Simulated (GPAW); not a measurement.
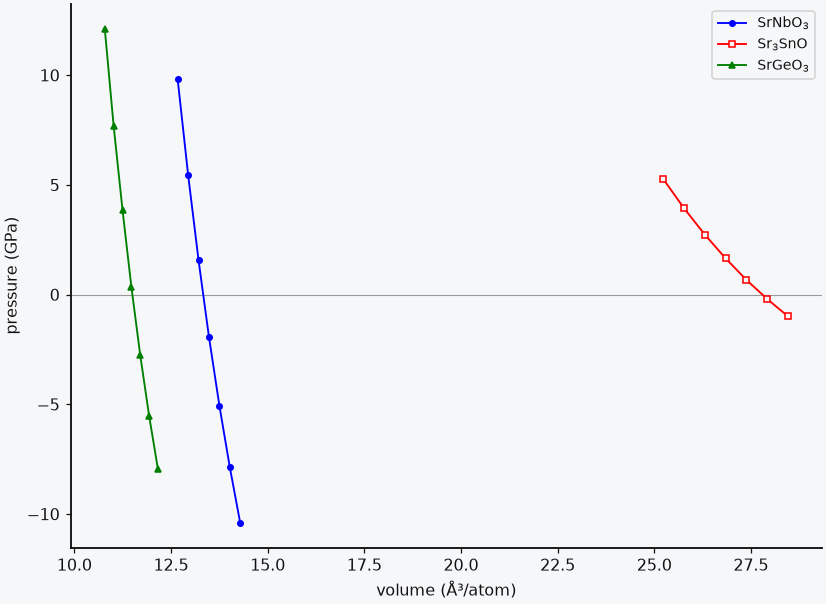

The figure shows the pressure against volume, with one curve for each compound, for Sr₃SnO, SrGeO₃ and SrNbO₃ (all in space group Pm-3m (No. 221)).

How it was computed, with GPAW 26.7.0: PAW DFT in plane waves, on a grid or in atomic orbitals, no spin polarisation; energies at scaled volumes of the given cell, shape and fractions fixed, counted from the fit's minimum, third-order Birch-Murnaghan fit. Level: PBE.

```json
{"setting": "occupations", "value": "Fermi–Dirac"}
{"setting": "smearing width", "value": "0.05 eV"}
{"setting": "potentials", "value": "GPAW PAW data sets (gpaw data 1.2.1)"}
{"setting": "wave cutoff", "value": "800 eV"}
```

Settings that differ: SrNbO3: k mesh 7×7×7; Sr3SnO: k mesh 4×4×4; SrGeO3: k mesh 7×7×7.

**Order the curves by fitted equilibrium volume, smallest first.**

SrGeO₃ 11.511, SrNbO₃ 13.340, Sr₃SnO 27.806 Å³/atom.

**Order the curves by fitted bulk modulus, smallest first.**

Sr₃SnO 44.0, SrGeO₃ 161.9, SrNbO₃ 173.3 GPa.

Cost: 3 timed runs behind this (PBE equation of state; inputs of 5 atoms) needed 2.9 to 5.7 min of wall time each, on one thread of various Intel Xeon processors. The hosts were shared with other jobs, which can slow a run.
